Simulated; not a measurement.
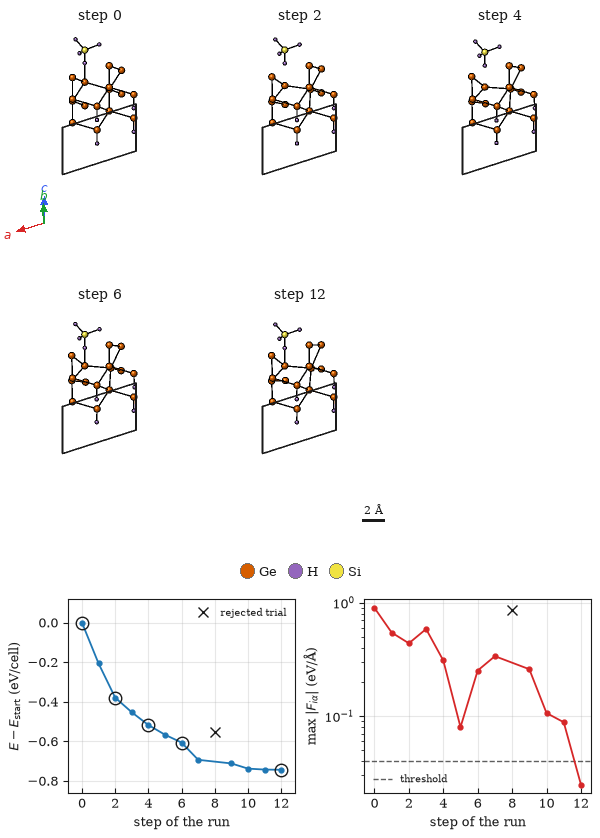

Frames of a constrained relaxation of a slab of composition SiGe₁₆H₈ (cut from the Fd-3m phase), marked on the history of the run. A ball-and-stick model of the cell of the calculation, outlined in the plane, without the vacuum (origin shifted), seen from a free direction.

Case: 1 SiH4 a cell, upright, over a top Ge site. The slab is the (1 1 1) face of Ge with SiH4 on it. 8 atoms are held fixed.

Level of theory: DFT PBE+D3(BJ), scalar-relativistic, plane waves, PAW. (plane-wave cutoff 420 eV; k-point mesh 3 × 3 × 1; occupations gaussian; smearing width 0.1 eV; no spin polarisation; dipole correction; atoms relaxed in a fixed cell; force threshold 0.04 eV/Å; at most 100 steps)

Describe the path.

Answer. After 11 accepted moves (12 points after the start) the energy has fallen by 0.744 eV per cell of the calculation. Largest force component left free by the constraints: 0.9 eV/Å at the start, 0.025 eV/Å at the end. The line search rejected the trial step at point 8 of the run, counted from 0. The largest moves, 0.72 Å, are those of H atoms. Largest moves by element: H 0.72 Å, Si 0.63 Å, Ge 0.55 Å. The cell doesn't change. Some distances before and after: Ge–Ge 2.467 → 2.633 Å, Ge–Ge 2.467 → 2.612 Å, Ge–H 2.170 → 2.040 Å, Ge–Ge 2.467 → 2.519 Å. Bond angles that change, for instance: Ge–Ge–Ge 109.6° → 90.9°, Ge–Ge–Ge 109.4° → 91.9°, Ge–Ge–Ge 109.6° → 96.6°. From step 0 to 2: a Ge atom moves most (0.39 Å), energy −0.379 eV per cell of the calculation. From step 2 to 4: H and Si atoms move most (0.26 Å), energy −0.138 eV per cell of the calculation. From step 4 to 6: H atoms move most (0.39 Å), energy −88.7 meV per cell of the calculation. From step 6 to 12: Ge atoms move most (0.18 Å), energy −0.138 eV per cell of the calculation.

Limits of the set-up: the periodic images lie only 8.1 Å apart, so the values are limited by the cell's size.

Timing: the PBE+D3(BJ) relaxation behind this (25 atoms in its input) took 2.8 min (wall time) on 4 threads of Intel Xeon Platinum 8488C (Sapphire Rapids), with a peak memory of 2.8 GiB. Launch command: `dft run input.yaml --threads 4 --pin off --max-ram 10240MiB --backend cpu --events-out ev --progress --plain --runs-dir out`. The host was shared with other jobs. The program was a development build.
